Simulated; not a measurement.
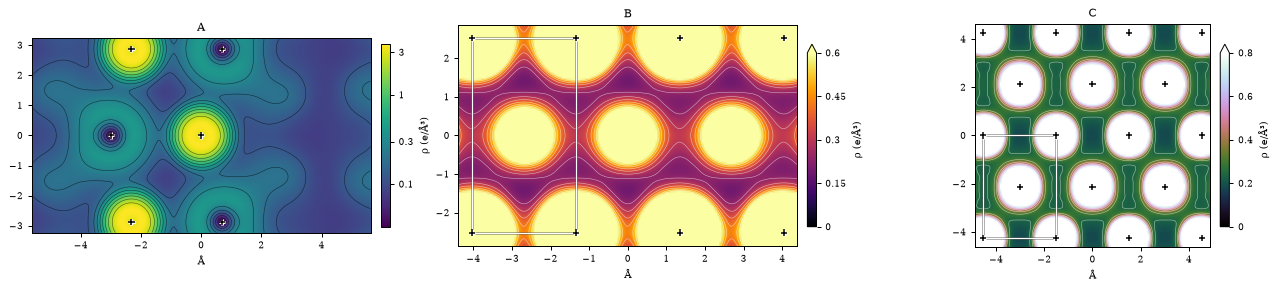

The valence electron density of 3 systems, each on a plane through atoms (crosses mark nuclei in the plane).

Method: DFT r2SCAN, scalar-relativistic, plane waves, PAW.

System 1: YSi, the (101) plane of the conventional cell. Space group Cmcm; a structure from a database of computed crystals, not necessarily the ambient phase.

```xyz
8
Lattice="4.2854 0.0000 0.0000 0.0000 10.5577 0.0000 0.0000 0.0000 3.8429" Properties=species:S:1:pos:R:3 pbc="T T T"
Y     0.0000    9.0760    2.8822
Y     2.1427    3.7972    2.8822
Y     0.0000    1.4817    0.9607
Y     2.1427    6.7605    0.9607
Si    0.0000    6.0783    2.8822
Si    2.1427    0.7994    2.8822
Si    0.0000    4.4794    0.9607
Si    2.1427    9.7583    0.9607
```

System 2: Pt, the (010) plane of the conventional cell. Space group P6₃/mmc; a structure from a database of computed crystals, not necessarily the ambient phase; changed on purpose from its base cell (strain -0.025 along x and y, +0.050 along z, atoms carried along); computed pressure about −2 GPa in this cell.

```
CELL_PARAMETERS angstrom
2.69165 0.00000 0.00000
-1.34582 2.33104 0.00000
0.00000 0.00000 5.03174
ATOMIC_POSITIONS crystal
Pt 0.66667 0.33333 0.75000
Pt 0.33333 0.66667 0.25000
```

System 3: TiFe, the (011̄) plane of the conventional cell. Space group Pm-3m; changed on purpose from its base cell (volume × 1.03); computed pressure about −3 GPa in this cell; spin-polarised.

```yaml
crystal:
  lattice:
    - [3.01876, 0.00000, 0.00000]
    - [0.00000, 3.01876, 0.00000]
    - [0.00000, 0.00000, 3.01876]
  atoms:
    - { symbol: Ti, position: [0.50000, 0.50000, 0.50000] }
    - { symbol: Fe, position: [0.00000, 0.00000, 0.00000] }
```

### Match each panel to its system.

Panel A is system 1, YSi: the plane holds Y and Si. Y–Si (2.96 Å): ρ is about 0.2 e/Å³ halfway. Panel B is system 2, Pt: the plane holds Pt. Pt–Pt (2.69 Å): ρ is about 0.44 e/Å³ halfway. Panel C is system 3, TiFe: the plane holds Ti and Fe. Ti–Fe (2.61 Å): ρ at the midpoint is about 0.28 e/Å³.

Timing: 3 timed runs behind this (r2SCAN single point; inputs of 2 to 4 atoms) took 36 s to 2.8 min of wall time each, on one thread of Intel Xeon Platinum 8375C (Ice Lake) or Intel Xeon at 2.5 GHz (Skylake/Cascade Lake). Launch command: `dft run input.yaml --threads 1 --pin off --max-ram 2560MiB --backend cpu --events-out ev --progress --plain --runs-dir out`. The hosts were shared, and the program was a development build.
